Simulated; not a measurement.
**Run report: InMo$_{15}$S$_{32}$, single-point calculation (part 2 of 2)**

The same run, continued: InMo$_{15}$S$_{32}$ (defect cell, 48 atoms in the cell); DFT PBE, scalar-relativistic, plane waves, PAW, spin-polarised; cutoff 420 eV, 2×1×1 k-mesh, Gaussian smearing of 0.05 eV, collinear spins. The structure derives from an entry of the Crystallography Open Database.

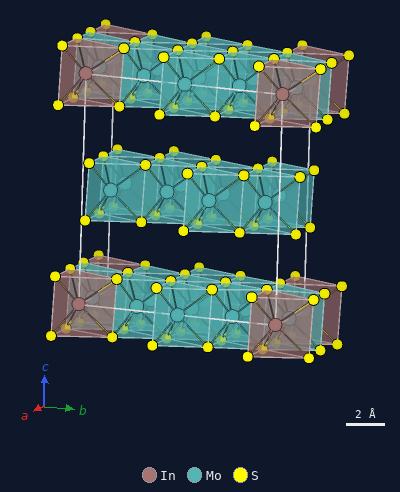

Fig. 1: The structure (polyhedral view of the cell of the calculation, seen slightly off an axis; polyhedra are completed across the faces of the cell).

### The program's output, continued
```
  k-point 0 ↑: bands = ["-50.6548", "-50.6198", "-50.6001", "-50.5987", "-50.5825", "-50.5793", "-50.5771", "-50.5760", "-50.5729", "-50.4684", "-50.4449", "-50.4215", "-50.3736", "-50.3504", "-50.3495", "-24.9483", "-24.9335", "-24.9330", "-24.8992", "-24.8553", "-24.8540", "-24.8198", "-24.7740", "-24.7527", "-24.7513", "-24.7464", "-24.7449", "-24.7390", "-24.7342", "-24.7332", "-24.7293", "-24.7184", "-24.7169", "-24.6989", "-24.6978", "-24.6940", "-24.6921", "-24.6898", "-24.6864", "-24.6363",
      "-24.6356", "-24.6211", "-24.5965", "-24.5827", "-24.5754", "-24.5745", "-24.5714", "-24.5582", "-24.5491", "-24.5394", "-24.5284", "-24.5196", "-24.4983", "-24.4905", "-24.4674", "-24.4556", "-24.4202", "-24.4082", "-24.3498", "-24.3468", "-4.0632", "-3.8117", "-3.7773", "-3.7683", "-3.7316", "-3.6927", "-3.4277", "-3.1711", "-3.1637", "-2.9023", "-2.8811", "-2.8592", "-2.4262", "-2.4072", "-2.3517", "-2.0706", "-2.0642", "-2.0561", "-2.0379", "-2.0283",
      "-2.0151", "-2.0064", "-1.9543", "-1.9441", "-1.9253", "-1.8892", "-1.8583", "-1.8475", "-1.8338", "-1.8234", "-1.7915", "-1.7580", "-1.7406", "-1.6066", "-1.5571", "-1.1718", "-1.0245", "3.5069", "4.1502", "4.3302", "4.3435", "4.3468", "4.4571", "4.4836", "4.7938", "4.8373", "4.9083", "4.9963", "5.0262", "5.1788", "5.2082", "5.2190", "5.2466", "5.2619", "5.3015", "5.3072", "5.3217", "5.3577", "5.3924", "5.5815",
      "5.6283", "5.6905", "5.7306", "6.0489", "6.0944", "6.1182", "6.1603", "6.2205", "6.2876", "6.3358", "6.3433", "6.4167", "6.4558", "6.4758", "6.5024", "6.5128", "6.5916", "6.6924", "6.8392", "6.8748", "6.9131", "6.9554", "6.9726", "7.0508", "7.0538", "7.0568", "7.1382", "7.1796", "7.2397", "7.2847", "7.2991", "7.3405", "7.3783", "7.3990", "7.5680", "7.6297", "7.6307", "7.7473", "7.7524", "7.8084",
      "7.8316", "7.9670", "8.0258", "8.1873", "8.2277", "8.2954", "8.3171", "8.3267", "8.4689", "8.4742", "8.5004", "8.5344", "8.5758", "8.5939", "8.6010", "8.6327", "8.6609", "8.6989", "8.7431", "8.7563", "8.7600", "9.0405", "9.1988", "9.2275", "9.2522", "9.2871", "9.2890", "9.2954", "9.3484", "9.4928", "9.5047", "9.5412", "9.5629", "9.5739", "9.5773", "9.6382", "9.6578", "9.6793", "9.7008", "9.7158",
      "9.7213", "9.7313", "9.7761", "10.1236", "10.3445", "10.5886", "10.6306", "10.6786", "11.1143", "12.1346", "12.1438", "12.2448", "12.4058", "12.5154", "12.5405", "12.5409", "12.5480", "12.6026", "12.6094", "12.7339", "12.7400", "12.7850", "12.7889", "12.8282", "12.8649", "12.9585"]
  k-point 1 ↑: bands = ["-50.6548", "-50.6063", "-50.6008", "-50.5931", "-50.5913", "-50.5844", "-50.5843", "-50.5759", "-50.5702", "-50.4577", "-50.4559", "-50.4189", "-50.3715", "-50.3564", "-50.3480", "-24.8813", "-24.8774", "-24.8770", "-24.8227", "-24.8224", "-24.8191", "-24.8184", "-24.8161", "-24.7461", "-24.7452", "-24.7416", "-24.7388", "-24.7387", "-24.7378", "-24.7185", "-24.7168", "-24.7112", "-24.7082", "-24.7077", "-24.6871", "-24.6855", "-24.6810", "-24.6799", "-24.6558", "-24.6315",
      "-24.6311", "-24.6272", "-24.6264", "-24.6160", "-24.5955", "-24.5896", "-24.5712", "-24.5677", "-24.5657", "-24.5634", "-24.5575", "-24.5397", "-24.5319", "-24.5131", "-24.5004", "-24.4925", "-24.4655", "-24.4402", "-24.3838", "-24.3465", "-3.8350", "-3.7755", "-3.7548", "-3.6801", "-3.4249", "-3.3716", "-3.3523", "-3.1267", "-3.0698", "-2.6829", "-2.6541", "-2.6481", "-2.6306", "-2.5061", "-2.4892", "-2.4810", "-2.3896", "-2.3749", "-2.3111", "-2.2194",
      "-2.1678", "-2.1461", "-2.1205", "-2.0858", "-2.0827", "-1.9295", "-1.8278", "-1.8116", "-1.7820", "-1.7774", "-1.7630", "-1.7252", "-1.7150", "-1.6107", "-1.4408", "-1.4293", "-1.0396", "4.3796", "4.6676", "4.8123", "4.8271", "4.8398", "4.8854", "4.9198", "4.9584", "5.0398", "5.0599", "5.0687", "5.0900", "5.1869", "5.2031", "5.2326", "5.2996", "5.3908", "5.4933", "5.6105", "5.8136", "5.8977", "5.9287", "5.9667",
      "5.9800", "6.0145", "6.0964", "6.1364", "6.1559", "6.2095", "6.2563", "6.2814", "6.3161", "6.3321", "6.3743", "6.4376", "6.4815", "6.5427", "6.5620", "6.5785", "6.5912", "6.6160", "6.6839", "6.7022", "6.7458", "6.8108", "6.8256", "6.8478", "6.9196", "6.9308", "6.9508", "6.9589", "7.0131", "7.1158", "7.1243", "7.1553", "7.2189", "7.2533", "7.2789", "7.2888", "7.3009", "7.4286", "7.4562", "7.5164",
      "7.5464", "7.6122", "7.7133", "8.0915", "8.1049", "8.1653", "8.1860", "8.2000", "8.2164", "8.2194", "8.2521", "8.2700", "8.2742", "8.2787", "8.2902", "8.3568", "8.5215", "8.5693", "8.6747", "8.7583", "8.7984", "8.8098", "8.8598", "9.0035", "9.0594", "9.0632", "9.1120", "9.1331", "9.1801", "9.3942", "9.4027", "9.4092", "9.4144", "9.4559", "9.5013", "9.5326", "9.5987", "9.6120", "9.6989", "9.7082",
      "9.7807", "9.7937", "9.9891", "10.0064", "10.0936", "10.1100", "10.5799", "10.7146", "10.9792", "11.9089", "11.9693", "12.0381", "12.1351", "12.1452", "12.1585", "12.2209", "12.2278", "12.2333", "12.4274", "12.4466", "12.5604", "12.5690", "12.6413", "12.6903", "12.7471", "12.7702"]
  k-point 0 ↓: bands = ["-50.6208", "-50.6014", "-50.5994", "-50.5838", "-50.5802", "-50.5773", "-50.5766", "-50.5735", "-50.4891", "-50.4407", "-50.4201", "-50.4125", "-50.3827", "-50.3612", "-50.3513", "-24.9487", "-24.9338", "-24.9332", "-24.8557", "-24.8540", "-24.8363", "-24.7764", "-24.7533", "-24.7513", "-24.7485", "-24.7371", "-24.7351", "-24.7233", "-24.7190", "-24.7169", "-24.7010", "-24.6969", "-24.6962", "-24.6933", "-24.6921", "-24.6882", "-24.6804", "-24.6366", "-24.6358", "-24.6213",
      "-24.5948", "-24.5759", "-24.5744", "-24.5574", "-24.5552", "-24.5539", "-24.5518", "-24.5494", "-24.5378", "-24.5287", "-24.5228", "-24.5170", "-24.5065", "-24.4996", "-24.4645", "-24.4415", "-24.4141", "-24.3993", "-24.3508", "-24.3497", "-4.0514", "-3.7733", "-3.7551", "-3.7523", "-3.7235", "-3.6701", "-3.4223", "-3.1693", "-3.1526", "-2.8990", "-2.8444", "-2.8326", "-2.4224", "-2.3888", "-2.3361", "-2.0652", "-2.0629", "-2.0429", "-2.0271", "-2.0202",
      "-2.0061", "-2.0055", "-1.9510", "-1.9328", "-1.9132", "-1.8869", "-1.8572", "-1.8446", "-1.8305", "-1.8174", "-1.7884", "-1.7557", "-1.7112", "-1.5921", "-1.4343", "-1.1567", "-0.8995", "3.5992", "4.1612", "4.3328", "4.3445", "4.3474", "4.4809", "4.5000", "4.8105", "4.8430", "4.9156", "4.9981", "5.0299", "5.2101", "5.2191", "5.2350", "5.2571", "5.2824", "5.3072", "5.3095", "5.3270", "5.3673", "5.3992", "5.5941",
      "5.6615", "5.7046", "5.7419", "6.0569", "6.0980", "6.1196", "6.1714", "6.2389", "6.2942", "6.3540", "6.3557", "6.4226", "6.4596", "6.4900", "6.5152", "6.5198", "6.6194", "6.7201", "6.8538", "6.8874", "6.9318", "6.9832", "6.9928", "7.0515", "7.0539", "7.0570", "7.1499", "7.2074", "7.2581", "7.2910", "7.3089", "7.3696", "7.4074", "7.4106", "7.5865", "7.6303", "7.6308", "7.7475", "7.7527", "7.8404",
      "7.8435", "7.9752", "8.0360", "8.2182", "8.2694", "8.2987", "8.3358", "8.3423", "8.4716", "8.4752", "8.5101", "8.5391", "8.5805", "8.6044", "8.6115", "8.6518", "8.6710", "8.7260", "8.7473", "8.7574", "8.7697", "9.1173", "9.2174", "9.2352", "9.2610", "9.2880", "9.2897", "9.3347", "9.3814", "9.4938", "9.5080", "9.5464", "9.5730", "9.5766", "9.5951", "9.6487", "9.6757", "9.6878", "9.7051", "9.7200",
      "9.7314", "9.7417", "9.7859", "10.1579", "10.5225", "10.7044", "10.7068", "10.9192", "11.2186", "12.1660", "12.1739", "12.2694", "12.4079", "12.5345", "12.5403", "12.5412", "12.5609", "12.6042", "12.6124", "12.7487", "12.7663", "12.8064", "12.8148", "12.8487", "12.8775", "12.9838"]
  k-point 1 ↓: bands = ["-50.6077", "-50.6014", "-50.5946", "-50.5923", "-50.5852", "-50.5843", "-50.5768", "-50.5707", "-50.4890", "-50.4316", "-50.4255", "-50.4141", "-50.3796", "-50.3676", "-50.3504", "-24.8818", "-24.8771", "-24.8232", "-24.8228", "-24.8190", "-24.8185", "-24.7951", "-24.7482", "-24.7464", "-24.7416", "-24.7404", "-24.7219", "-24.7192", "-24.7178", "-24.7098", "-24.7090", "-24.6896", "-24.6860", "-24.6816", "-24.6811", "-24.6808", "-24.6476", "-24.6320", "-24.6317", "-24.6282",
      "-24.6273", "-24.6265", "-24.5959", "-24.5896", "-24.5689", "-24.5660", "-24.5626", "-24.5505", "-24.5413", "-24.5376", "-24.5355", "-24.5312", "-24.5119", "-24.5092", "-24.5044", "-24.4951", "-24.4570", "-24.4337", "-24.3885", "-24.3491", "-3.7930", "-3.7424", "-3.7387", "-3.6767", "-3.4200", "-3.3667", "-3.3468", "-3.1149", "-3.0510", "-2.6802", "-2.6452", "-2.6437", "-2.6264", "-2.4985", "-2.4841", "-2.4745", "-2.3604", "-2.3350", "-2.2762", "-2.2107",
      "-2.1655", "-2.1413", "-2.1171", "-2.0792", "-2.0698", "-1.9254", "-1.8191", "-1.8043", "-1.7800", "-1.7726", "-1.7230", "-1.7200", "-1.6969", "-1.5630", "-1.4005", "-1.3268", "-0.9976", "4.4194", "4.6959", "4.8183", "4.8282", "4.8588", "4.8892", "4.9327", "4.9633", "5.0518", "5.0679", "5.0775", "5.1079", "5.1910", "5.2099", "5.2441", "5.3081", "5.4095", "5.4999", "5.6643", "5.8415", "5.9058", "5.9404", "5.9739",
      "5.9878", "6.0340", "6.1083", "6.1680", "6.1840", "6.2230", "6.2656", "6.2902", "6.3311", "6.3380", "6.3852", "6.4490", "6.4879", "6.5453", "6.5700", "6.5863", "6.6021", "6.6357", "6.6927", "6.7124", "6.7543", "6.8270", "6.8371", "6.8673", "6.9290", "6.9438", "6.9561", "6.9837", "7.0181", "7.1329", "7.1461", "7.1709", "7.2257", "7.2633", "7.2865", "7.2957", "7.3225", "7.4699", "7.4819", "7.5378",
      "7.5512", "7.6276", "7.7363", "8.1188", "8.1336", "8.1735", "8.1929", "8.2087", "8.2192", "8.2204", "8.2618", "8.2716", "8.2768", "8.2800", "8.3367", "8.3773", "8.5737", "8.5893", "8.6939", "8.7796", "8.8064", "8.8283", "8.8734", "9.0329", "9.0719", "9.0897", "9.1205", "9.1434", "9.1919", "9.3982", "9.4040", "9.4105", "9.4140", "9.4709", "9.5366", "9.5515", "9.6608", "9.6984", "9.7132", "9.7236",
      "9.7926", "9.8061", "10.0132", "10.0432", "10.0954", "10.1249", "10.5957", "10.9709", "11.0447", "11.9335", "11.9855", "12.0556", "12.1330", "12.1438", "12.1730", "12.2260", "12.2402", "12.2891", "12.4626", "12.4883", "12.5749", "12.5836", "12.6492", "12.6917", "12.7647", "12.7769"]
--- Löwdin populations: 48 sites ---
  site symbol       q [e]    m [muB]
     0     In     12.7566    -0.0071
     1     Mo     13.5804     0.2816
     2     Mo     13.6502     0.0578
     3     Mo     13.6720    -0.0002
     4     Mo     13.6506     0.0622
     5     Mo     13.6714    -0.0027
     6     Mo     13.7037    -0.0010
     7     Mo     13.6738    -0.0012
     8     Mo     13.6928    -0.0039
     9     Mo     13.6725    -0.0015
    10     Mo     13.6709    -0.0185
    11     Mo     13.6733    -0.0005
    12     Mo     13.6711    -0.0192
    13     Mo     13.6748     0.0005
    14     Mo     13.6718    -0.0031
    15     Mo     13.6726    -0.0012
    16      S      6.0520     0.0003
    17      S      6.0512    -0.0002
    18      S      6.0527    -0.0001
    19      S      6.0769    -0.0052
    20      S      6.0520    -0.0000
    21      S      6.1303    -0.0079
    22      S      6.0569    -0.0006
    23      S      6.0438     0.0032
    24      S      6.0568    -0.0004
    25      S      6.0432     0.0038
    26      S      6.0533     0.0001
    27      S      6.0577     0.0015
    28      S      6.0550     0.0004
    29      S      6.0123     0.0067
    30      S      6.1008     0.1648
    31      S      6.1008     0.1598
    32      S      6.0569    -0.0001
    33      S      6.0580    -0.0002
    34      S      6.0621    -0.0003
    35      S      6.0794    -0.0054
    36      S      6.0540     0.0001
    37      S      6.1383    -0.0075
    38      S      6.0617     0.0001
    39      S      6.0468     0.0040
    40      S      6.0595    -0.0009
    41      S      6.0464     0.0032
    42      S      6.0560     0.0006
    43      S      6.0608     0.0012
    44      S      6.0496     0.0012
    45      S      6.0145     0.0071
    46      S      6.1058     0.1533
    47      S      6.1068     0.1562
  spilling = 0.007685 (of n_electrons = 415.000000)
--- Band densities, each state counted as filled ---
  window                                       electrons  max residual (eV)  cut levels
  e_range: [-0.71, -0.1]             3.500000 + 3.000000             2.0e-6           0
  e_range: [0.09, 0.7]               1.000000 + 2.000000             2.4e-6           0
  e_range: [0.07, 0.43]              1.000000 + 2.000000             2.4e-6           0
```

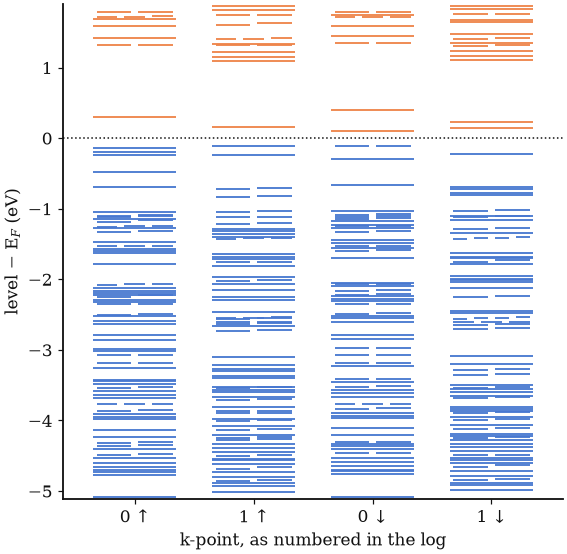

Fig. 2: Kohn–Sham levels near the Fermi level (dotted) at the few k-points that the log prints; levels within 0.02 eV of each other stand side by side. Among these points the highest filled and lowest empty levels are 0.20 eV apart, which is the gap on the mesh.

### Summary

```csv
quantity,value
outcome,converged
electrons treated,415
free energy,−108839.8287 eV
Fermi energy,10.820 eV
gap on the k-point mesh,0.20 eV
net moment of the cell,1.00 μB
integrated absolute moment,1.28 μB
largest force (length of the vector),0.039 eV/Å
wall time,2.7 min (CPU time 11 min)
peak memory,4.3 GiB
```

### Remarks

Notes on the run: no lower state was ruled out. The k-point mesh may be coarse for a cell of this size, so the results may not be converged.

Hardware used: 4 threads of Arm Neoverse N1. The host was shared with other jobs. The program was a development build.
